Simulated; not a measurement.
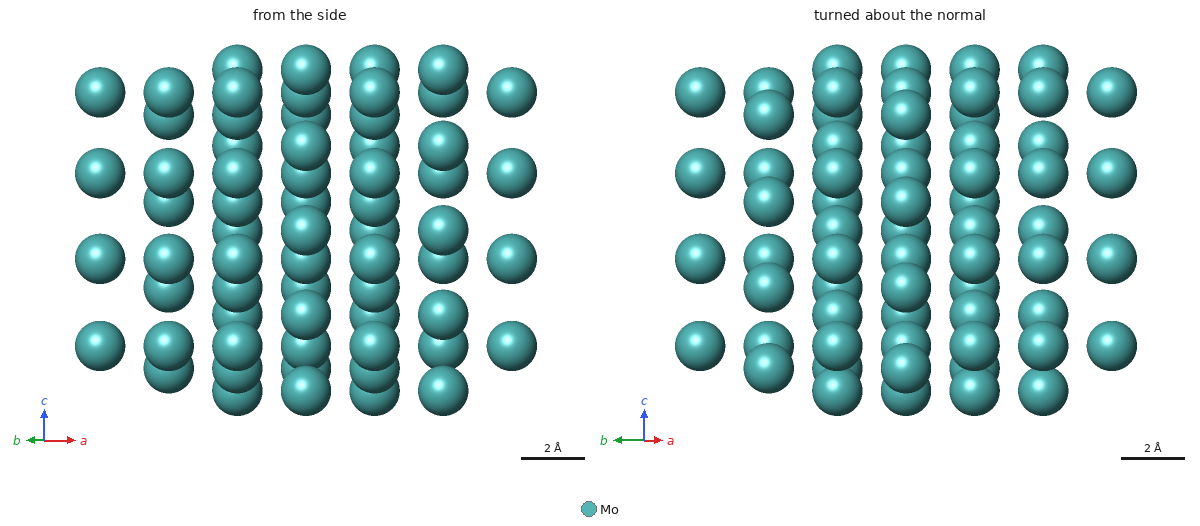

A spheres-only picture of a periodic slab, seen from the side and turned about the normal. The surface normal points up in side views; the vacuum is left out. 2×2 cells are drawn in the plane, with atoms at the edges repeated.

The cell holds 13 Mo. The slab was cut from bulk Mo (Im-3m).

### What is the slab's thickness, atom centre to atom centre?

About 10 Å from the lowest to the highest atom.

### What layers make up the slab, from top to bottom?

13 planes: Mo / Mo / Mo / Mo / Mo / Mo / Mo / Mo / Mo / Mo / Mo / Mo / Mo.

### Name the surface by its Miller indices.

(1 1 1).

Calculation details: DFT PBEsol, scalar-relativistic, plane waves, PAW; wavefunction cutoff 420 eV, k-point mesh 9×9×1, Gaussian smearing of 0.1 eV, no spin polarisation.

### How much energy takes an electron from the Fermi level to the vacuum on each side?

4.00 eV on both faces.

Its origin is a structure based on an entry of the Crystallography Open Database, from which, or from its relaxed cell, a slab was cut. The atoms were relaxed in a fixed cell with DFT PBEsol, scalar-relativistic, plane waves, PAW.

The PBEsol relaxation behind this (13 atoms in its input) took 3.4 min of wall time on 2 threads of Arm Neoverse V2, with a peak memory of 1 GiB. Launch command: `dft run input.yaml --threads 2 --pin off --max-ram 5120MiB --backend cpu --events-out ev --progress --plain --runs-dir out`. The host was shared, so the time is rough. The program was a development build.
